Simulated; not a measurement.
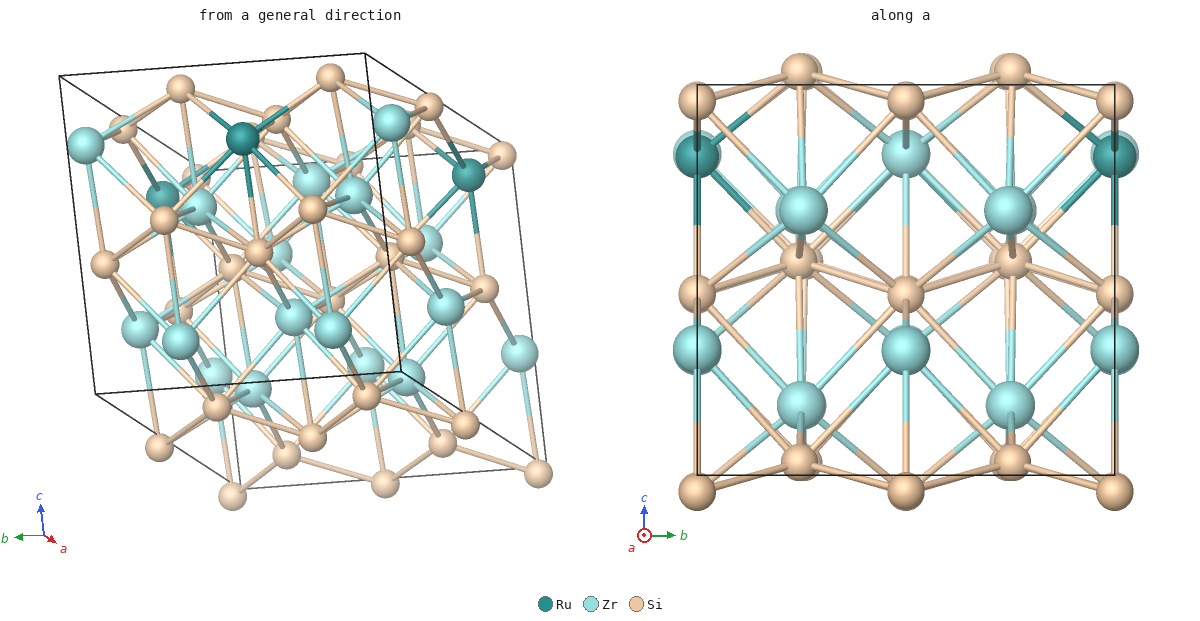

Ball-and-stick representation of a periodic structure, projected from a general direction and along the a axis. Lines trace the edges of the conventional unit cell.

The composition is Zr7Si8Ru.

> Describe the environment of the Zr atoms.

Each Zr has seven Si. Some metal-metal contacts may not be counted.

> What is the topology of the bonding, in broad terms?

The bonds build a three-dimensional framework.

Provenance: a structure as deposited in the Crystallography Open Database, repeated into a supercell with a point defect put in. The atoms were relaxed in a fixed cell with DFT PBE, scalar-relativistic, plane waves, PAW.

The PBE relaxation behind this (16 atoms in its input) took 8 min of wall time on 4 threads of Intel Xeon at 2.7 GHz, with a peak memory of 1.8 GiB. The host was shared, and the program was a development build.
